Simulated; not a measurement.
## YbClO: 5 runs along one coordinate

System: YbClO (R-3m, 6 atoms in the cell).
Method: Kohn-Sham DFT of a periodic cell, PBE, built-in PAW, spin-polarised.

The 5 runs differ only in the geometry, by an even scaling of the cell at fixed fractional positions. The structure derives from a Materials Project entry.

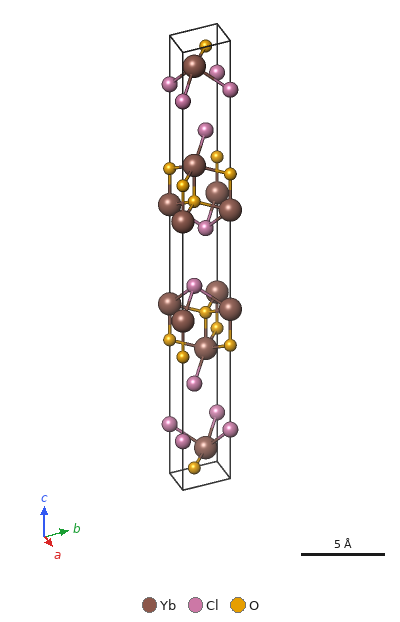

Figure 1. The structure of run 3 (ball-and-stick view of the cell 3 times as large as that of the calculation, set on its symmetry axes, seen slightly off an axis).

### Input of run 3
```yaml
crystal:
  lattice:
    - [1.9297487238, 1.1141409452, 9.1798144825]
    - [-1.9297487238, 1.1141409452, 9.1798144825]
    - [0.0, -2.2282818904, 9.1798144825]
  atoms:
    - { symbol: Yb, position: [0.613323, 0.613323, 0.613323], spin: 1.0 }
    - { symbol: Yb, position: [0.386677, 0.386677, 0.386677], spin: 1.0 }
    - { symbol: Cl, position: [0.888245, 0.888245, 0.888245] }
    - { symbol: Cl, position: [0.111755, 0.111755, 0.111755] }
    - { symbol: O, position: [0.695691, 0.695691, 0.695691] }
    - { symbol: O, position: [0.304309, 0.304309, 0.304309] }
hamiltonian:
  xc: pbe
  pseudopotentials: { kind: paw }
magnetization:
  spin_polarized: true
kpoints:
  mp_grid: { grid: [8, 8, 8] }
scf:
  occupations: { method: fermi_dirac, width: 0.05 }
output:
  forces: true
  stress: true
  eigenvalues: true
```

Command:
```bash
dft run input.yaml --threads 2 --pin off --max-ram 5120MiB --backend cpu --events-out ev --progress --plain --runs-dir out
```

Lattice vectors (Å) and fractional positions of run 3:
```
   1.929749    1.114141    9.179814
  -1.929749    1.114141    9.179814
   0.000000   -2.228282    9.179814
Yb  0.613323  0.613323  0.613323
Yb  0.386677  0.386677  0.386677
Cl  0.888245  0.888245  0.888245
Cl  0.111755  0.111755  0.111755
O   0.695691  0.695691  0.695691
O   0.304309  0.304309  0.304309
```

Run 4 differs from it as follows:
```diff
-    - [1.9297487238, 1.1141409452, 9.1798144825]
-    - [-1.9297487238, 1.1141409452, 9.1798144825]
-    - [0.0, -2.2282818904, 9.1798144825]
+    - [1.9427879621, 1.1216691529, 9.2418421376]
+    - [-1.9427879621, 1.1216691529, 9.2418421376]
+    - [0.0, -2.2433383058, 9.2418421376]
```

### Results, with one run withheld

```csv
run,volume per atom (Å³),"free energy per atom, from the lowest run given (meV)",pressure (GPa)
1,18.931,0.08,0.90
2,19.334,0.00,−0.81
3,19.737,3.99,−2.33
4,20.140,?,?
5,20.945,36.02,−5.94
```

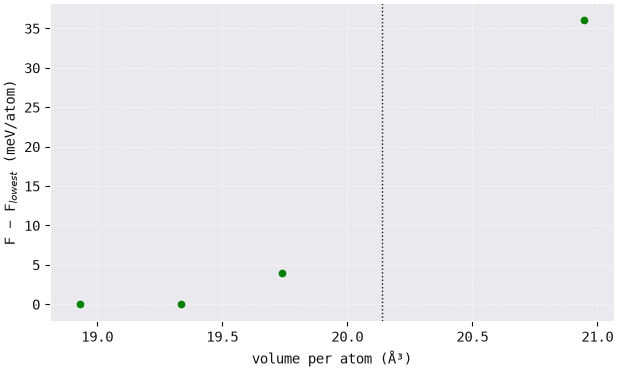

Figure 2. Free energy per atom of the runs given; the dotted line marks run 4.

What should run 4 give?

A quadratic polynomial in V^(−2/3) (the Birch–Murnaghan form), fitted to the 4 runs given, misses them by at most 0.02 meV per atom. With x = V^(−2/3) − 0.13703 Å⁻², it reads F = 3.6498 − 3005.2 x + 5.4667e+05 x² (meV per atom). At run 4 it gives 11.53 meV per atom, and the run itself gives 11.59. The slope of the fit gives a pressure −dF/dV of −3.67 GPa there, and the run prints −3.68 GPa. The fit has its minimum at 19.135 Å³ per atom, where V d²F/dV² gives 79.5 GPa. Cell shape and fractional positions are held, so this is the stiffness under even scaling; the relaxed bulk modulus wasn't computed and can be far lower in a crystal of layers, chains or molecules like this one.

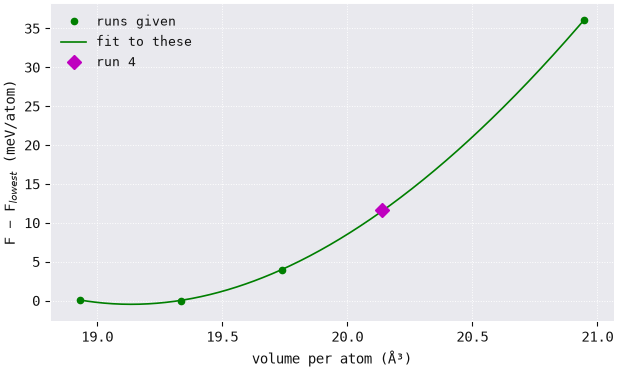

Figure 3. The fit and the withheld run.

### Output, shortened to warnings, some set-up lines, iterations and results (run 4)
```
Warning: where an SCF of this run starts from atoms to list the orders of its open shells, Yb (sites 0, 1, from 0) starts with 0.44 μB on its 4f shell and 0.44 μB on its 5d shell, in the place of the 1.00 μB that the deck gives it: its open shells can hold no more by Hund's first rule. To start from spheres of the given moment, type scf.initial_density.shell_occupations: []
Basis set: ecut = 420 eV, 2377 PW (Γ), FFT grids on a1−a3, a2−a3, a3, exchange–correlation on 54×54×128 points (8 copies of the dense FFT grid, shifted against one another)
Symmetry: 12 space group operations
k-points: 65 of 512
Initial density: superposition of atomic densities (chi_scale 0.1, normalization cell)
[...]
SCF iter   1: F=—  HF=-30898.058835 eV  |F-HF|=—  |Δ(HF+E_count)|=         —  Δρ=6.86e-2 (↑5.80e-2 ↓6.86e-2)  dr2=2.51e1  dr2_m=2.92e-1  M=1.892 μB ∫|m|=1.893 μB  β_m=0.30  …
SCF iter   2: F=—  HF=-30894.994029 eV  |F-HF|=—  |Δ(HF+E_count)|=    3.06e0  Δρ=3.01e-2 (↑2.85e-2 ↓3.01e-2)  dr2=7.23e0  dr2_m=1.62e-1  M=1.956 μB ∫|m|=1.956 μB  β_m=0.41  …
SCF iter   3: F=—  HF=-30894.224714 eV  |F-HF|=—  |Δ(HF+E_count)|=   7.69e-1  Δρ=2.42e-2 (↑1.32e-2 ↓2.42e-2)  dr2=1.62e0  dr2_m=1.08e-1  M=1.998 μB ∫|m|=1.999 μB  β_m=0.47  …
SCF iter   4: F=—  HF=-30894.255526 eV  |F-HF|=—  |Δ(HF+E_count)|=   3.08e-2  Δρ=8.85e-3 (↑8.03e-3 ↓8.85e-3)  dr2=5.07e-1  dr2_m=1.77e-2  M=1.999 μB ∫|m|=2.009 μB  β_m=0.50  …
SCF iter   5: F=—  HF=-30894.152081 eV  |F-HF|=—  |Δ(HF+E_count)|=   1.03e-1  Δρ=3.91e-3 (↑3.01e-3 ↓3.91e-3)  dr2=1.77e-1  dr2_m=1.01e-3  M=2.000 μB ∫|m|=2.049 μB  β_m=0.75  …
[... 10 lines ...]
SCF iter  16: F=—  HF=-30894.155342 eV  |F-HF|=—  |Δ(HF+E_count)|=   8.61e-7  Δρ=3.78e-6 (↑3.58e-6 ↓3.78e-6)  dr2=7.07e-8  dr2_m=8.00e-10  M=2.000 μB ∫|m|=2.041 μB  β_m=1.00  …
SCF iter  17: F=—  HF=-30894.155342 eV  |F-HF|=—  |Δ(HF+E_count)|=   5.97e-8  Δρ=6.61e-6 (↑3.70e-6 ↓6.61e-6)  dr2=8.29e-8  dr2_m=8.29e-9  M=2.000 μB ∫|m|=2.041 μB  β_m=0.84  …
SCF iter  18: F=-30894.155342 eV  HF=-30894.155342 eV  |F-HF|=6.94e-8  |Δ(HF+E_count)|=   1.51e-8  Δρ=7.38e-6 (↑7.10e-7 ↓7.38e-6)  dr2=7.28e-8  dr2_m=1.47e-8  M=2.000 μB …
SCF iter  19: F=-30894.155342 eV  HF=-30894.155342 eV  |F-HF|=3.13e-10  |Δ(HF+E_count)|=   1.65e-9  Δρ=1.01e-6 (↑3.95e-7 ↓1.01e-6)  dr2=2.62e-9  dr2_m=3.40e-10  M=2.000 μB …
SCF 1 converged in 19 iterations: F = -30894.155342 eV  dr2 = 2.62e-9
SCF converged after 19 iterations
Magnetization: 1.9997 μB (37.9999 up, 36.0001 down)
Absolute magnetization: 2.0428 μB (∫|ρ↑−ρ↓|, with the PAW one-centre terms)
Spin contamination: 0.0015 ħ² per cell (⟨S²⟩ above its minimum at these occupations)
Per-site moments (μB) at R_I (Å): [(0.750882253637932, 0.9420246658224224), (0.7508822536379325, 0.9420246658224232), (0.04259609932968207, 1.1413136521032994), (0.042596099329682065, 1.141313652103299), (0.19150831651699454, 0.9420246658224224), (0.1915083165169944, 0.9420246658224232)]
Free energy (F): -30894.155342 eV
Harris-Foulkes:  -30894.155342 eV  (|F-HF|=3.13e-10)
Internal energy: -30894.071935 eV  (E = F + TS)
E sigma→0 (E₀):  -30894.113638 eV
Entropy (-TS):   -0.083406 eV (-13.901 meV/atom)
Fermi energy:    6.948008 eV
--- Per-component energies (eV) ---
  E_band       = -157.053681
  E_kinetic    = 1401.016449
  E_local      = -17973.507953  (includes V_loc(G=0)·N_el)
  E_nonlocal   = 1180.376027
  E_hartree    = 7925.504314
  E_xc         = -701.464706
  E_vxc        = -855.996546  (∫ρ·V_xc dr)
  E_paw        = -16298.801052  (= ΣΔE_a)
  E_vpaw       = 240.040319  (= ΣTr[D̂ρ^β])
  E_aug_tail   = 0.005011  (compensation charges beyond the density's cutoff)
  E_ewald      = -6427.200027
  E_smearing   = -0.083406  (= −TS)
  E_closure    = -0.000000  (closes the sum)
  Σ components = -30894.155342   (vs F -30894.155342, Δ=0.00e0)
--- Forces (eV/Å), atoms counted from 1 ---
  atom   1  Yb     0.00000000     0.00000000     1.26180006
  atom   2  Yb     0.00000000    -0.00000000    -1.26180006
  atom   3  Cl     0.00000000    -0.00000000    -0.05592256
  atom   4  Cl     0.00000000     0.00000000     0.05592256
  atom   5  O      0.00000000     0.00000000     0.42188838
  atom   6  O      0.00000000    -0.00000000    -0.42188838
  max |Σ_I F_I| component: 5.55e-17 eV/Å
--- Stress (GPa, compression-positive) ---
       -4.309088       0.000000       0.000000
        0.000000      -4.309088      -0.000000
        0.000000      -0.000000      -2.435771
  P = ⅓ Tr σ = -3.6846 GPa (-36.846 kbar)
```

Cost: 5 timed runs behind this (PBE single point; inputs of 6 atoms) needed 48 to 59 s of wall time each (median 56 s), on 2 threads of Arm Neoverse V1. The hosts were shared, so the times are rough. The program was a development build.
